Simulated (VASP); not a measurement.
# A series of single points on TaN

System: TaN (4 atoms in the cell).
Method: Kohn-Sham DFT of a periodic cell, PBE, VASP PAW PBE potentials, recommended, no spin polarisation (VASP 6.6.1).

The 7 runs differ only in the geometry, by an even scaling of the cell at fixed fractional positions. The structure derives from a Materials Project entry.

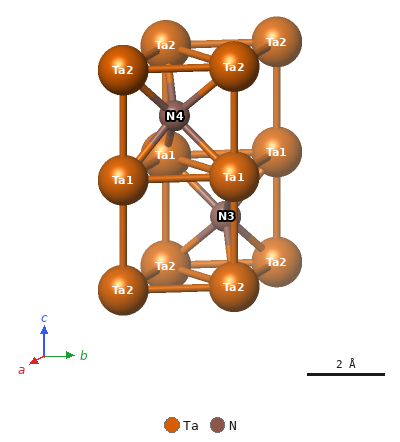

Figure 1. The structure of run 4 (ball-and-stick view of the cell of the calculation, seen slightly off an axis; atoms are numbered from 1 in the order of the input).

## INCAR of run 4
```
ALGO = Normal
EDIFF = 1E-7
ENCUT = 520
GGA = PE
ISIF = 2
ISMEAR = -1
LASPH = True
LCHARG = False
LREAL = False
LWAVE = False
NBANDS = 24
NELM = 100
PREC = Accurate
SIGMA = 0.05
```

## KPOINTS of run 4
```
k-points
0
Gamma
  10 10 5
```

## POSCAR of run 4
```
TaN
1.0
    2.9217699809      0.0000000000      0.0000000000
   -1.4608849905      2.5303270275      0.0000000000
    0.0000000000      0.0000000000      5.9165150000
Ta N
2 2
Direct
    0.0000000000      0.0000000000      0.5000000000
    0.0000000000      0.0000000000      0.0000000000
    0.3333333333      0.6666666667      0.2500000000
    0.6666666667      0.3333333333      0.7500000000
```

Command:
```bash
cat potpaw_PBE.64/Ta_pv/POTCAR potpaw_PBE.64/N/POTCAR > POTCAR
mpirun -np 1 vasp_std > vasp.out
```

Lattice vectors (Å) and fractional positions of run 4:
```
   2.921770    0.000000    0.000000
  -1.460885    2.530327    0.000000
   0.000000    0.000000    5.916515
Ta  0.000000  0.000000  0.500000
Ta  0.000000  0.000000  0.000000
N   0.333333  0.666667  0.250000
N   0.666667  0.333333  0.750000
```

Run 6 has the same physical settings and fractional positions; its lattice vectors (Å) are:
```
   2.960219    0.000000    0.000000
  -1.480109    2.563625    0.000000
   0.000000    0.000000    5.994373
```

## Results, with one run withheld

```tsv
run	volume per atom (Å³)	free energy per atom, from the lowest run given (meV)	pressure (GPa)
1	10.279	43.93	22.81
2	10.498	18.57	14.24
3	10.717	4.30	6.54
4	10.935	0.00	−0.36
5	11.154	4.63	−6.56
6	11.373	?	?
7	11.591	37.17	−17.12
```

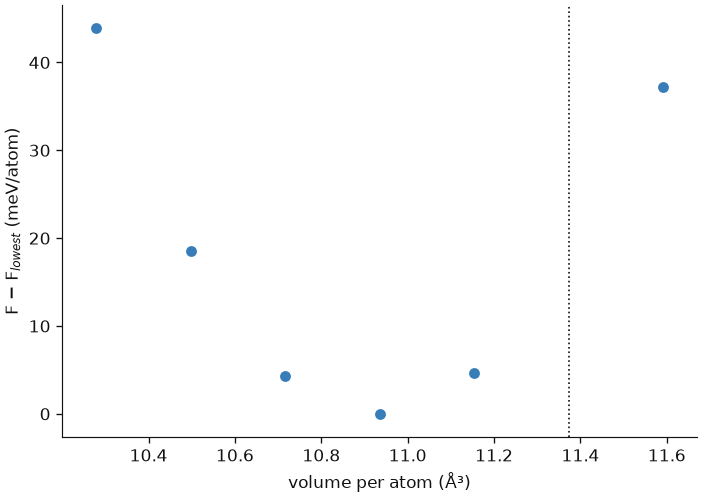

Figure 2. Free energy per atom of the runs given; the dotted line marks run 6.

Fit the runs given and predict run 6.

A cubic polynomial in V^(−2/3) (the Birch–Murnaghan form), fitted to the 6 runs given, misses them by under 0.01 meV per atom. With x = V^(−2/3) − 0.20406 Å⁻², it reads F = 0.59337 + 1208.7 x + 6.1207e+05 x² + 4.4161e+05 x³ (meV per atom). At run 6 it gives 17.32 meV per atom, and the run itself gives 17.30. The slope of the fit gives a pressure −dF/dV of −12.04 GPa there, and the run prints −12.13 GPa. The two needn't agree exactly: the fit is approximate, and the printed stress carries an error of its own. The fit has its minimum at 10.928 Å³ per atom, where V d²F/dV² gives 328 GPa. Cell shape and fractional positions are held, so this is the stiffness under even scaling; the relaxed bulk modulus wasn't computed.

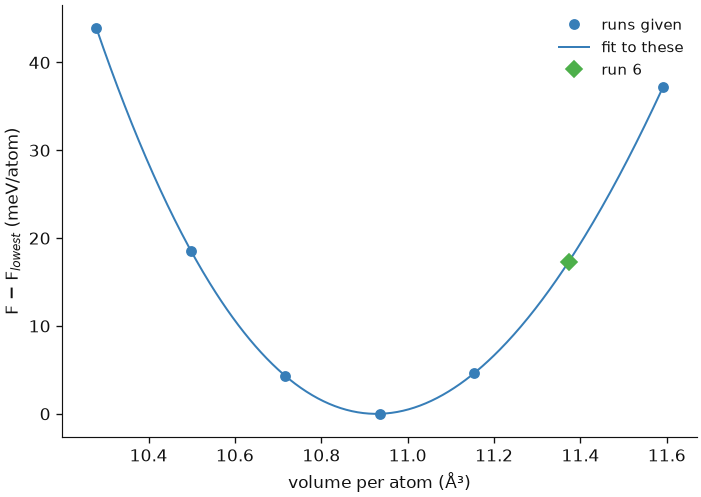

Figure 3. The fit and the withheld run.

## OSZICAR and lines of OUTCAR (run 6)
```
N       E                     dE             d eps       ncg     rms          rms(c)
DAV:   1     0.263818931226E+03    0.26382E+03   -0.17221E+04  2016   0.140E+03
DAV:   2    -0.359775549657E+02   -0.29980E+03   -0.28497E+03  2464   0.402E+02
DAV:   3    -0.491812545871E+02   -0.13204E+02   -0.12946E+02  2560   0.820E+01
DAV:   4    -0.493482416591E+02   -0.16699E+00   -0.16609E+00  2320   0.948E+00
DAV:   5    -0.493503918268E+02   -0.21502E-02   -0.21498E-02  2544   0.922E-01    0.293E+01
DAV:   6    -0.442826706310E+02    0.50677E+01   -0.20837E+01  2512   0.305E+01    0.124E+01
DAV:   7    -0.440215298656E+02    0.26114E+00   -0.15037E+00  2424   0.822E+00    0.815E+00
DAV:   8    -0.439682789618E+02    0.53251E-01   -0.30589E-01  2472   0.413E+00    0.138E+00
DAV:   9    -0.439596287130E+02    0.86502E-02   -0.26295E-02  2544   0.999E-01    0.224E-01
DAV:  10    -0.439595442652E+02    0.84448E-04   -0.16253E-03  2472   0.369E-01    0.123E-01
DAV:  11    -0.439594546187E+02    0.89646E-04   -0.28048E-04  2584   0.112E-01    0.116E-02
DAV:  12    -0.439594566186E+02   -0.19998E-05   -0.13993E-05  2296   0.276E-02    0.367E-03
DAV:  13    -0.439594564660E+02    0.15258E-06   -0.56357E-07  2624   0.538E-03    0.249E-03
DAV:  14    -0.439594564043E+02    0.61707E-07   -0.40111E-08  1312   0.157E-03
   1 F= -.43959456E+02 E0= -.43954227E+02  d E =-.104592E-01
[... from OUTCAR:]
  free energy    TOTEN  =       -43.95945640 eV
  energy without entropy =      -43.94899722  energy(sigma->0) =      -43.95422681
 E-fermi :   7.7158     XC(G=0): -13.0538     alpha+bet :-14.3511
  free  energy   TOTEN  =       -43.9594564043 eV
  energy  without entropy=      -43.9489972243  energy(sigma->0) =      -43.95422681
```

Notes: Spin–orbit coupling is left out, which matters for Ta.

Wall times with 4 atoms in the input: PBE equation of state (6 runs), 37 to 40 s each; PBE single point, 42 s. They ran on one MPI rank of Intel Xeon Platinum 8488C (Sapphire Rapids). This isn't a like-for-like benchmark. The hosts were shared, so the times are rough.
